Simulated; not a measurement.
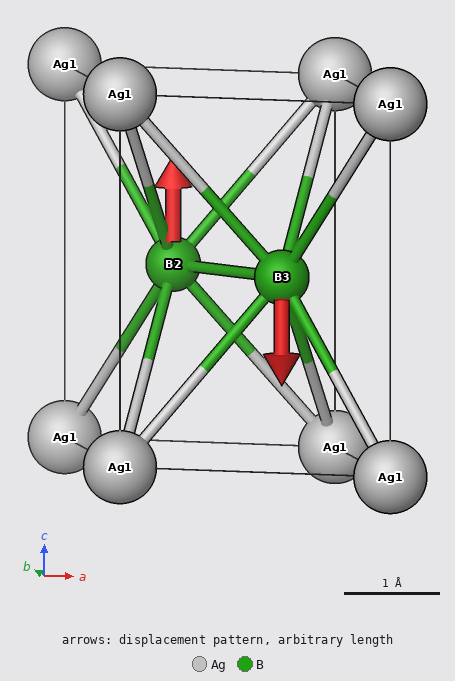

Normal modes of solid AgB2, at the zone centre. The optical levels lie at 29i (×2), 309, 527, 569 (×2) cm⁻¹. One mode is drawn. The red arrows give the relative displacements of the atoms. Style: ball-and-stick. Shown: the cell of the calculation, slightly off an axis.

These are results of DFT PBEsol, scalar-relativistic, plane waves, PAW, not measurements. Settings: plane-wave cutoff 420 eV; k-point mesh 18 × 18 × 10; occupations fermi dirac; smearing width 0.15 eV; no spin polarisation.

The frequencies depend somewhat on the k-mesh and the smearing.

Question: Which of these frequencies is the drawn mode's?

Answer: The level at 527 cm⁻¹. This is the B₁g mode, optical level 3 of 4, counted from below (1 lower level is imaginary, so the structure is unstable), silent by symmetry (neither infrared- nor Raman-active). The Ag atoms stay at rest; all motion is along c; atoms of one kind move against one another, with no net shift of their sublattice.

Time and hardware: a run of the PBEsol phonon calculation behind this took 2.2 min of wall time on one thread of Arm Neoverse V1, with a peak memory of 1 GiB. The host was shared, so the time is rough. The program was a development build.
